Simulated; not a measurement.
# A series of single points on GeSe

System: GeSe (slab, 8 atoms in the cell).
Method: DFT PBE+D3(BJ), scalar-relativistic, plane waves, PAW, PAW set soft_1, no spin polarisation.

The 5 runs differ only in the geometry, by a shift of atoms along one path in a fixed cell. The shift s is measured from run 3: Ge5 moves along the Cartesian direction (0.00, 1.00, 0.00), and Se6, Se7 and Ge8 with it in fixed proportion. The structure derives from an entry of the Crystallography Open Database.

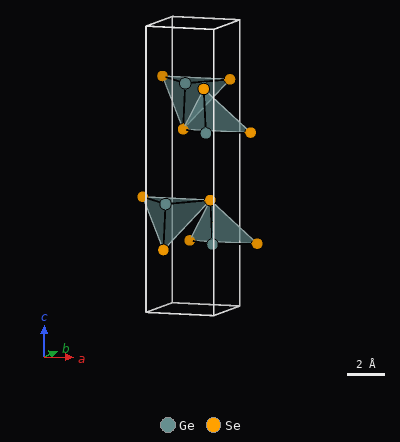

Figure 1. The structure of run 3 (polyhedral view of the cell of the calculation, with the vacuum cut short, seen slightly off an axis; polyhedra are completed across the faces of the cell).

**Input of run 3**
```yaml
crystal:
  lattice:
    - [3.962857228, 0.0, 0.0]
    - [0.0, 4.2334887882, 0.0]
    - [0.0, 0.0, 22.7020386068]
  atoms:
    - { symbol: Ge, position: [0.75, 0.5989648957, 0.2021365151] }
    - { symbol: Se, position: [0.25, 0.0174857412, 0.198220084] }
    - { symbol: Se, position: [0.75, 0.5174857412, 0.3127921429] }
    - { symbol: Ge, position: [0.25, 0.0989648957, 0.3088757118] }
    - { symbol: Ge, position: [1.75, 1.3489648957, 0.480130021] }
    - { symbol: Se, position: [1.25, 0.7674857412, 0.4762135899] }
    - { symbol: Se, position: [1.75, 1.2674857412, 0.5907856488] }
    - { symbol: Ge, position: [1.25, 0.8489648957, 0.5868692177] }
basis:
  ecutwfc: 420
kpoints:
  mp_grid: { grid: [7, 6, 1] }
hamiltonian:
  xc: pbe
  pseudopotentials: { kind: paw, paw: { folder: soft_1 } }
  dispersion: d3bj
scf:
  occupations: { method: gaussian, width: 0.05 }
output:
  forces: true
  eigenvalues: true
efield:
  axis: 3
  dipole_correction: true
  ramp_width: 0.04
```

Command:
```bash
dft run input.yaml --threads 2 --pin off --max-ram 6144MiB --backend cpu --events-out ev --progress --plain --runs-dir out
```

Run 4 differs from it as follows:
```diff
-    - { symbol: Ge, position: [1.75, 1.3489648957, 0.480130021] }
-    - { symbol: Se, position: [1.25, 0.7674857412, 0.4762135899] }
-    - { symbol: Se, position: [1.75, 1.2674857412, 0.5907856488] }
-    - { symbol: Ge, position: [1.25, 0.8489648957, 0.5868692177] }
+    - { symbol: Ge, position: [1.75, 1.4739648957, 0.480130021] }
+    - { symbol: Se, position: [1.25, 0.8924857412, 0.4762135899] }
+    - { symbol: Se, position: [1.75, 1.3924857412, 0.5907856488] }
+    - { symbol: Ge, position: [1.25, 0.9739648957, 0.5868692177] }
```

**Results, with one run withheld**

| run | shift s of Ge5 (Å) | free energy per atom, from the lowest run given (meV) | gap on the mesh (eV) | force along the path (eV/Å) |
| --- | --- | --- | --- | --- |
| 1 | −1.0584 | 3.15 | 1.28 | 0.000 |
| 2 | −0.5292 | 2.73 | 1.25 | 0.012 |
| 3 | 0.0000 | 1.66 | 1.23 | 0.019 |
| 4 | 0.5292 | ? | ? | ? |
| 5 | 1.0584 | 0.00 | 1.25 | 0.000 |

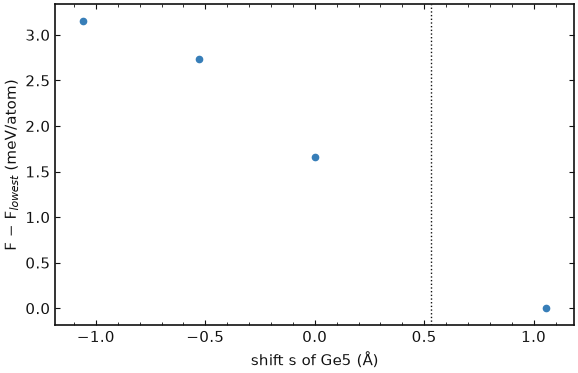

Figure 2. Free energy per atom of the runs given; the dotted line marks run 4.

Fit the runs given and predict run 4.

A quadratic polynomial in the coordinate, fitted to the 4 runs given, misses them by at most 0.18 meV per atom. With x = s + 0.1323, it reads F = 1.9919 − 1.4837 x − 0.17448 x² (meV per atom). At run 4 it gives 0.93 meV per atom, and the run itself gives 0.51. The slope of the fit gives a force −dF/ds of 0.014 eV/Å along the path (summed over the atoms that move), and the printed forces give 0.014 eV/Å. The fit has no minimum inside this range. The gap on the mesh lies between 1.23 eV (run 3) and 1.28 eV (run 1); run 4 has 1.23 eV. These are gaps of this functional on this mesh, which can miss the band edges; they aren't the measured gap.

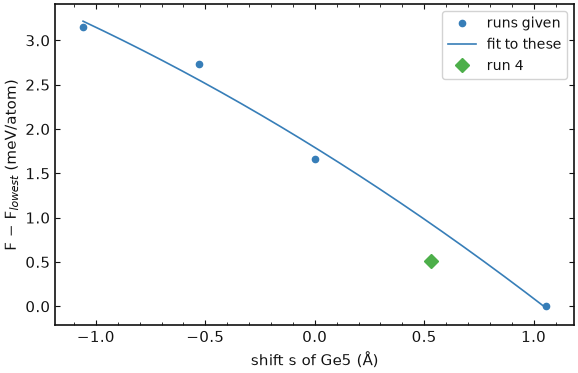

Figure 3. The fit and the withheld run.

**Output, shortened to warnings, some set-up lines, iterations and results (run 4)**
```
WARN: dispersion: an atom stands within reach of a switch of its C6 between two reference coordination numbers of its element: through that C6 alone, e_disp changes by 0.025 eV or more while the distances to its neighbours run over a stretch of 0.05 Å that contains this geometry (sites counted from 0 in the run's list of atoms or, in a supercell that it derives, in that cell's: here a list of 8) …
Basis set: ecut = 420 eV, 7421 PW (Γ), exchange–correlation on 54×60×320 points (8 copies of the dense FFT grid, shifted against one another)
Symmetry: 2 space group operations
k-points: 16 of 42 (time reversal used)
Initial density: superposition of atomic densities (neutral atoms: chi_scale 0, normalization atom)
[...]
SCF iter   1: F=—  HF=-39060.627012 eV  |F-HF|=—  |Δ(HF+E_count)|=         —  Δρ=1.78e-2  dr2=1.85e0  ethr=1.54e-3  p=-0.000 e·Å  D=-4.04e-6 V/Å  ΔV_dip=0.00 eV  …
SCF iter   2: F=—  HF=-39060.215124 eV  |F-HF|=—  |Δ(HF+E_count)|=   4.12e-1  Δρ=8.46e-3  dr2=2.51e-1  ethr=1.54e-3  p=-0.004 e·Å  D=-2.05e-3 V/Å  ΔV_dip=0.05 eV  …
SCF iter   3: F=—  HF=-39060.198231 eV  |F-HF|=—  |Δ(HF+E_count)|=   1.69e-2  Δρ=3.31e-3  dr2=6.07e-2  ethr=2.09e-4  p=-0.000 e·Å  D=-1.28e-4 V/Å  ΔV_dip=0.00 eV  …
SCF iter   4: F=—  HF=-39060.204332 eV  |F-HF|=—  |Δ(HF+E_count)|=   6.10e-3  Δρ=1.43e-3  dr2=5.93e-2  ethr=5.06e-5  p=-0.010 e·Å  D=-4.93e-3 V/Å  ΔV_dip=0.11 eV  …
SCF iter   5: F=—  HF=-39060.200293 eV  |F-HF|=—  |Δ(HF+E_count)|=   4.04e-3  Δρ=5.83e-4  dr2=4.79e-3  ethr=4.94e-5  p=-0.001 e·Å  D=-7.06e-4 V/Å  ΔV_dip=0.02 eV  …
SCF iter   6: F=—  HF=-39060.200610 eV  |F-HF|=—  |Δ(HF+E_count)|=   3.17e-4  Δρ=2.23e-4  dr2=3.25e-4  ethr=3.99e-6  p=-0.005 e·Å  D=-2.41e-3 V/Å  ΔV_dip=0.05 eV  …
SCF iter   7: F=—  HF=-39060.200883 eV  |F-HF|=—  |Δ(HF+E_count)|=   2.73e-4  Δρ=1.45e-4  dr2=6.46e-4  ethr=2.71e-7  p=-0.000 e·Å  D=-1.67e-4 V/Å  ΔV_dip=0.00 eV  …
SCF iter   8: F=—  HF=-39060.200817 eV  |F-HF|=—  |Δ(HF+E_count)|=   6.64e-5  Δρ=3.29e-5  dr2=5.53e-6  ethr=2.71e-7  p=-0.004 e·Å  D=-2.00e-3 V/Å  ΔV_dip=0.05 eV  …
SCF iter   9: F=—  HF=-39060.200831 eV  |F-HF|=—  |Δ(HF+E_count)|=   1.45e-5  Δρ=1.60e-5  dr2=8.11e-7  ethr=4.61e-9  p=-0.004 e·Å  D=-1.90e-3 V/Å  ΔV_dip=0.04 eV  …
SCF iter  10: F=—  HF=-39060.200833 eV  |F-HF|=—  |Δ(HF+E_count)|=   1.36e-6  Δρ=5.14e-6  dr2=1.09e-7  ethr=6.76e-10  p=-0.004 e·Å  D=-1.90e-3 V/Å  ΔV_dip=0.04 eV  …
SCF iter  11: F=-39060.200833 eV  HF=-39060.200833 eV  |F-HF|=3.57e-9  |Δ(HF+E_count)|=   2.25e-7  Δρ=1.15e-6  dr2=7.58e-9  ethr=8.33e-11  p=-0.004 e·Å  D=-1.91e-3 V/Å  …
SCF 1 converged in 11 iterations: F = -39060.200833 eV  dr2 = 7.58e-9
SCF converged after 11 iterations
Free energy (F): -39060.200833 eV
Harris-Foulkes:  -39060.200833 eV  (|F-HF|=3.57e-9)
Internal energy: -39060.200833 eV  (E = F + TS)
E sigma→0 (E₀):  -39060.200833 eV
Fermi energy:    2.190148 eV
Dipole field:    D = -0.001909 V/Å  (p = -0.004017 e·Å, saw-weighted, corrected)
Work function:   Φ+ = 4.0781 eV   Φ− = 4.0348 eV
Levels:          The Fermi level and band energies are counted from a zero that moves with the ramp; work functions are not
--- Per-component energies (eV) ---
  E_band       = -2904.194271
  E_kinetic    = 803.692361
  E_local      = -87781.856550  (includes V_loc(G=0)·N_el)
  E_nonlocal   = -567.949118
  E_hartree    = 43566.198791
  E_xc         = -627.199604
  E_vxc        = -620.349973  (∫ρ·V_xc dr)
  E_paw        = -16546.350551  (= ΣΔE_a)
  E_vpaw       = -1870.133357  (= ΣTr[D̂ρ^β])
  E_aug_tail   = -0.001500  (compensation charges beyond the density's cutoff)
  E_efield     = 0.000004  (sawtooth field / dipole correction)
  E_vefield    = 0.000008  (∫n·V_field dr)
  E_ewald      = 22095.467033
  E_disp       = -2.201698  (pairwise vdW)
  E_smearing   = -0.000000  (= −TS)
  E_closure    = 0.000000  (closes the sum)
  Σ components = -39060.200833   (vs F -39060.200833, Δ=0.00e0)
--- Forces (eV/Å), atoms counted from 1 ---
  atom   1  Ge    -0.00000000     0.03100316    -0.01953903
  atom   2  Se     0.00000000    -0.02641833    -0.05545821
  atom   3  Se     0.00000000     0.01149375     0.14339004
  atom   4  Ge    -0.00000000    -0.03035248     0.18465852
  atom   5  Ge    -0.00000000     0.00767483    -0.18499828
  atom   6  Se     0.00000000     0.00312316    -0.13684602
  atom   7  Se     0.00000000    -0.01791617     0.05596119
  atom   8  Ge    -0.00000000     0.02138814     0.01283046
  max |Σ_I F_I| component: 3.94e-6 eV/Å
```

Run times: 5 timed runs behind this (PBE+D3(BJ) single point; inputs of 8 atoms) took 26 to 27 s of wall time each (median 27 s), on 2 threads of Arm Neoverse V2. The hosts were shared, and the program was a development build.
